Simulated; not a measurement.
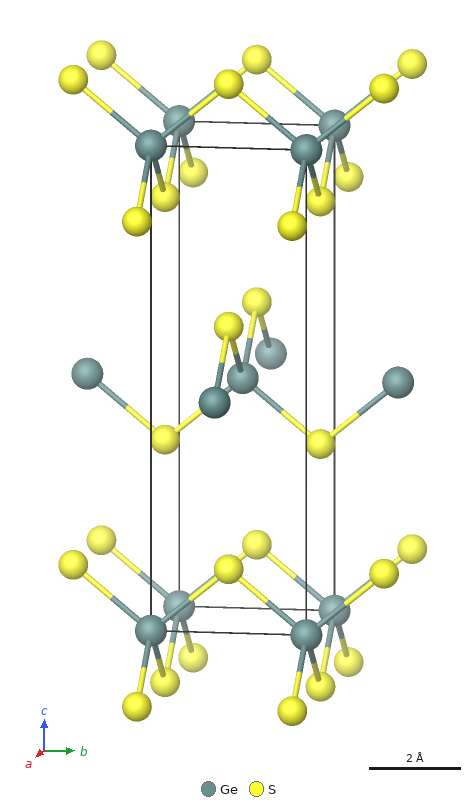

The figure gives a ball-and-stick picture of the atoms, viewed slightly off an axis. One conventional unit cell is framed, with atoms on its boundary repeated. Every bond is drawn to its end, so some atoms lie outside the box.

GeS$_{2}$, space group P4_2/nmc (No. 137), a = 3.486 Å, b = 3.486 Å, c = 10.843 Å, α = 90.00°, β = 90.00°, γ = 90.00°. The structure was taken from a structure listed in the Materials Project. Earlier steps of the study may have refined or changed the cell and positions. It was the input of a calculation with the program.

This one geometry was computed with an electronic-structure code (DFT, plane waves, PAW) at four levels of theory: LDA, PBE+D3(BJ), PBE+D3(BJ) with spin-orbit coupling and r2SCAN.

Q: Which level gives the highest pressure at this volume, and what does that say about its equilibrium volume?

A: Highest: PBE+D3(BJ) (0.0 GPa), PBE+D3(BJ) with spin-orbit coupling (0.0 GPa) and r2SCAN (-0.2 GPa), which points to the largest equilibrium volume. Lowest, with the smallest volume: LDA (-2.5 GPa). Levels within 0.5 GPa of each other can't be told apart.

Q: How does the band gap change with the level of theory?

A: LDA: a gap of 0.83 eV, indirect; PBE+D3(BJ): a gap of 1.05 eV, indirect; PBE+D3(BJ) with spin-orbit coupling: a gap of 1.05 eV, indirect; r2SCAN: a gap of 1.45 eV, indirect.

Q: Collect the results in a table.

A:
| level | cutoff (eV) | k-mesh of the run's cell | gap (eV) | pressure (GPa) |
| --- | --- | --- | --- | --- |
| LDA | 420 | 8×8×4 | 0.83 | -2.5 |
| PBE+D3(BJ) | 420 | 8×8×4 | 1.05 | 0.0 |
| PBE+D3(BJ) with spin-orbit coupling | 420 | 8×8×4 | 1.05 | 0.0 |
| r2SCAN | 500 | 8×8×4 | 1.45 | -0.2 |

Gaps are taken on the k-mesh, the band path or extra points of each run.

Wall-clock times with 6 atoms in the input: PBE+D3(BJ) single point, 2.1 min; LDA single point, 2.3 min; PBE+D3(BJ) single point with spin-orbit coupling, 2.8 min; r2SCAN single point, 2.8 min. They ran on one thread of Intel Xeon Platinum 8259CL (Skylake/Cascade Lake). Launch command: `dft run input.yaml --threads 1 --pin off --max-ram 2560MiB --backend cpu --events-out ev --progress --plain --runs-dir out`. Each time covers all that its run computed. The hosts were shared, so the times are rough. The program was a development build.
